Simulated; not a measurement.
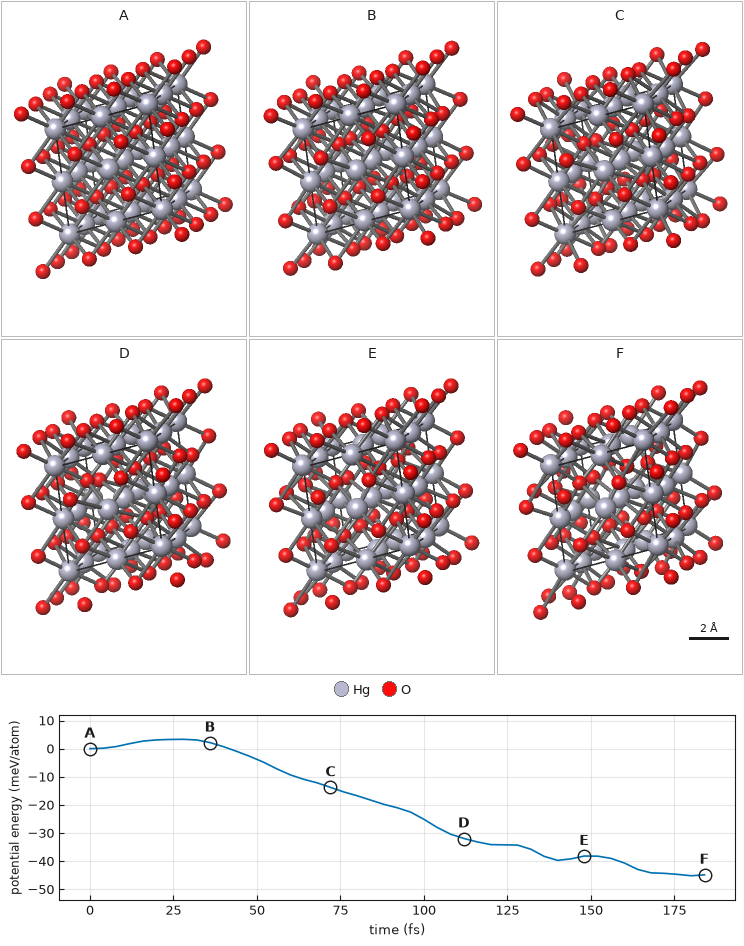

First-principles dynamics of a 16-atom cell of HgO (set up in Fm-3m), 184 fs long. Frames (A at 0 fs, B at 36 fs, C at 72 fs, D at 112 fs, E at 148 fs, F at 184 fs) and the history of the run. A ball-and-stick model of the reduced simulation cell, seen slightly off an axis. Bonds to atoms that aren't drawn are left out. Lengths and directions refer to the drawn axes.

Computed with an electronic-structure code, DFT PBE+D3(BJ), scalar-relativistic, plane waves, PAW. Settings: plane-wave cutoff 420 eV; k-point mesh 2 × 2 × 2; Fermi-Dirac smearing 0.05 eV; Langevin thermostat (NVT); set temperature 200 K; time step 4 fs; friction 0.05 per fs.

Input
```yaml
crystal:
  lattice:
    - [-4.933766, 4.933766, 0.0]
    - [-4.933766, 0.0, 4.933766]
    - [0.0, 4.933766, 4.933766]
  atoms:
    - { symbol: Hg, position: [0.0, 0.0, 0.0] }
    - { symbol: Hg, position: [0.5, 0.0, 0.0] }
    - { symbol: Hg, position: [0.0, 0.5, 0.0] }
    - { symbol: Hg, position: [0.0, 0.0, 0.5] }
    - { symbol: Hg, position: [0.5, 0.5, 0.0] }
    - { symbol: Hg, position: [0.5, 0.0, 0.5] }
    - { symbol: Hg, position: [0.0, 0.5, 0.5] }
    - { symbol: Hg, position: [0.5, 0.5, 0.5] }
    - { symbol: O, position: [0.75, 0.75, 0.75] }
    - { symbol: O, position: [0.25, 0.75, 0.75] }
    - { symbol: O, position: [0.75, 0.25, 0.75] }
    - { symbol: O, position: [0.75, 0.75, 0.25] }
    - { symbol: O, position: [0.25, 0.25, 0.75] }
    - { symbol: O, position: [0.25, 0.75, 0.25] }
    - { symbol: O, position: [0.75, 0.25, 0.25] }
    - { symbol: O, position: [0.25, 0.25, 0.25] }
basis:
  ecutwfc: 420
kpoints:
  mp_grid: { grid: [2, 2, 2], shift: [0.5, 0.5, 0.5] }
hamiltonian:
  xc: pbe
  dispersion: d3bj
scf:
  occupations: { method: fermi_dirac, width: 0.05 }
  lower_state_search: "off"
  convergence: { dr2_threshold: 1.0e-07 }
output:
  forces: true
  stress: true
md:
  timestep: 4.0
  n_steps: 46
  ensemble: nvt_langevin
  temperature: 200.0
  initial_velocities: maxwell_boltzmann
  seed: 36269
  friction: 0.05
```

Command:
```bash
dft run input.yaml --threads 4 --pin off --max-ram 5120MiB --backend cpu --events-out ev --progress --plain --runs-dir out
```

What happens in this trajectory?

In the second half of the run the atoms are, in the root-mean-square, this far from where they began (common drift taken out): O 0.40 Å, Hg 0.10 Å. The potential energy sinks well below that of the force-free first frame, so the starting arrangement isn't stable at these settings: the atoms shift into a lower-energy one. Over the second half the temperature averages 216 K (spread ±33 K). The potential energy is still drifting at the end, so the run hasn't reached equilibrium. The potential energy in the second half lies on average 36.2 meV per atom below the first frame. The mean pressure there is 1.0 GPa. The time step of 4 fs is long for the fastest vibrations here (lightest element oxygen).

The run took 2 min on 4 threads of AMD EPYC 7R43 64-Core Processor (Zen 3) (shared host), peak memory 0.94 GiB.
